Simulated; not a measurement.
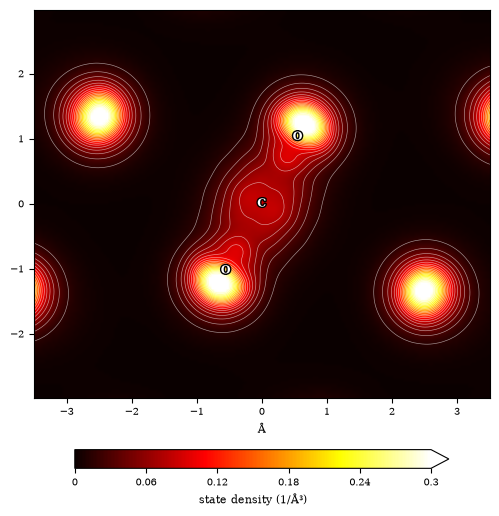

Figure 1: CO2. Density of the Kohn–Sham states from −5.8 to −3.4 eV about the valence-band maximum (a separate group of bands), scaled to one electron a cell: a map on the (111) plane of the conventional cell.

Space group P4_2/mnm; the calculation finds a residual pressure of about 2 GPa at this fixed cell. The cell comes from a database of computed structures, not from a measurement.

Computed with DFT PBE, scalar-relativistic, plane waves, PAW.

The plotted fields are those of the smooth pseudo-waves, so they aren't physical inside the PAW spheres.

### Describe these states.

Projected on a minimal set of atomic orbitals (Löwdin), they are O 2p (65 %), C 2p (20 %) and O 2s (15 %).
- In space (atomic cells sized by Bader volumes) the density divides as O about 85 % and C about 15 %.
- The group holds 16 electrons when full, in the cell of the calculation (6 atoms).

Run time: 2.8 s on 2 threads of Arm Neoverse V1 (shared host), peak memory 0.37 GiB.
